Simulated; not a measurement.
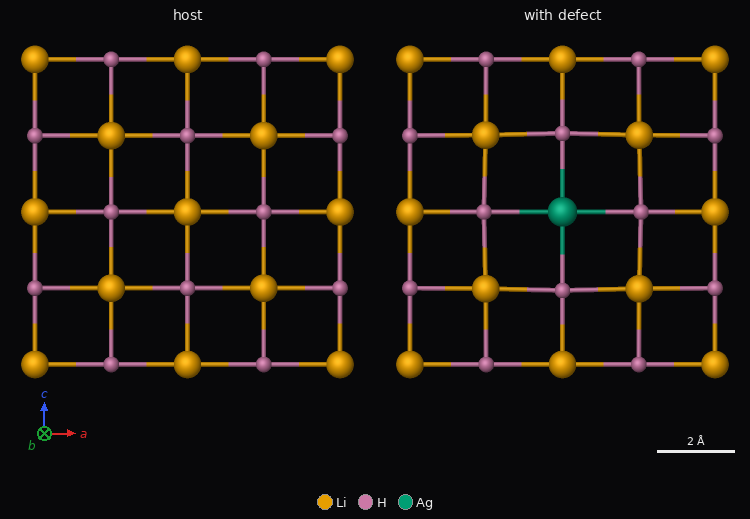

Left: perfect LiH. Right: the same region with one point defect, after relaxing the atoms in a supercell of 32 sites. The picture is a ball-and-stick view of the atoms within 5.7 Å of one point, in a slice 3.4 Å thick across the line of sight, seen along the b axis.

These are results of DFT PBE, scalar-relativistic, plane waves, PAW, not measurements. Set-up: plane-wave cutoff 420 eV; k-point mesh 2 × 2 × 2; occupations gaussian; smearing width 0.01 eV; mesh shifted by (0.5, 0.5, 0.5); no spin polarisation. The cell is small and the k-mesh coarse, so the numbers are rough. The axes drawn are those of the host's conventional cell.

Question: Which defect is it?

Answer: A lithium atom is replaced by silver.

The charge state of the cell is 0.

Question: How does the lattice respond?

Answer: In the host the Li atom has 6 H at 2.00 Å; the Ag atom ends with 6 H at 2.06 Å. Of the host's atoms, a hydrogen atom moves furthest from its site, by 0.06 Å. Relaxing the atoms from the host's sites lowers the energy by 0.06 eV. At a tolerance of 0.02 Å the relaxed supercell has space group Im-3m.

Wall times with 32 atoms in the input, where recorded: PBE single point, 1.2 s on 4 threads of Intel Xeon Platinum 8488C (Sapphire Rapids); PBE relaxation, 3.4 s on 4 threads of Arm Neoverse V2. Each time covers all that its run computed. The machines were shared, so the times are rough. The program was a development build.
